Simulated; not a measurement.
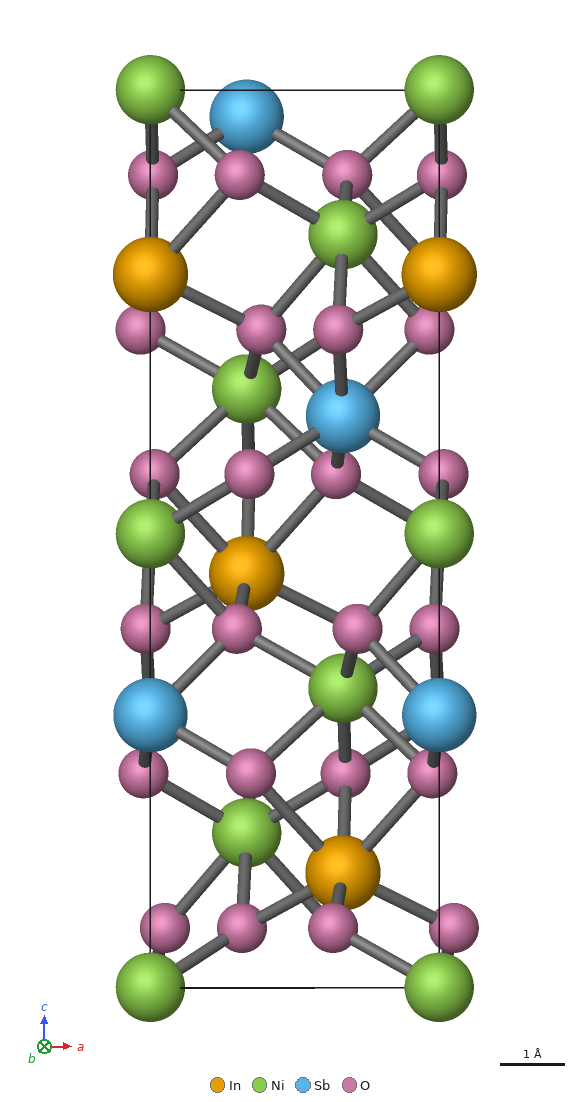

This ball-and-stick model is shown along the b axis. The wireframe shows the conventional unit cell.

Lattice: a = 5.217 Å, b = 5.217 Å, c = 14.042 Å, α = 90.00°, β = 90.00°, γ = 120.00°.

A stick is drawn for In–O up to 2.70 Å, Ni–O up to 2.47 Å, O–Sb up to 2.53 Å (cut-off distances).

The composition is InNi$_{2}$SbO$_{6}$.

> What kind of lattice is this?

Rhombohedral (trigonal R) lattice; the crystal system is trigonal.

> How is Ni coordinated?

Six O in a distorted octahedral arrangement at about 2.0 to 2.1 Å. Some metal-metal contacts may not be counted.

> What is Sb bonded to?

Six O in a distorted octahedral arrangement at about 2.0 Å. Some metal-metal contacts may not be counted.

> Does the bonding give isolated units, chains, sheets or a framework?

The bonds build a three-dimensional framework.

The initial geometry was a structure listed in the Materials Project. Earlier steps of the study may have refined or changed the cell and positions. An electronic-structure calculation with the program was run on it.

Time and hardware: a run of the calculation behind this (10 atoms in its input, 2 SCF iterations) needed 4.9 min of wall time on 2 threads of AMD EPYC 7B13 (Zen 3), with a peak memory of 1.7 GiB. The host was shared with other jobs. The program was a development build.
